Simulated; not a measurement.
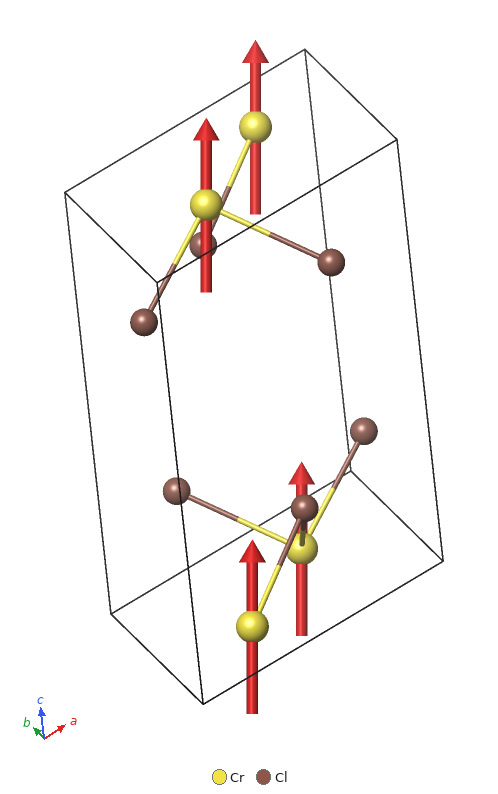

Shown here is a ball-and-stick view of the crystal, taken slightly off an axis. The lines enclose the cell (the run's own, in a reduced setting); boundary atoms appear with their images. Arrows are the site magnetic moments above 0.25 μB (those induced on non-metal atoms are left out); longer means larger, and red and blue are up and down (without spin-orbit coupling the axis itself is arbitrary).

This is the state reached for CrCl3. Setup: DFT PBEsol, scalar-relativistic, plane waves, PAW; plane-wave cutoff 420 eV, k-points about 0.21 Å⁻¹ apart, Gaussian smearing of 0.02 eV, collinear spins.

Classify the order and state the moments.

Answer. Ferromagnetic (within this cell). Site moments: 2 Cr +2.6 μB. The net spin moment of the whole cell is 6.0 μB, including what lies between the atoms and on sites without an arrow.

It derives from a structure listed in the Materials Project. It was relaxed at fixed volume with the program, DFT PBEsol, scalar-relativistic, plane waves, PAW.

Time and hardware: the PBEsol fixed-volume relaxation behind this (8 atoms in its input) took 2 min of wall time on 2 threads of AMD EPYC 7R43 (Zen 3), with a peak memory of 0.87 GiB. The host was shared with other jobs. The program was a development build.
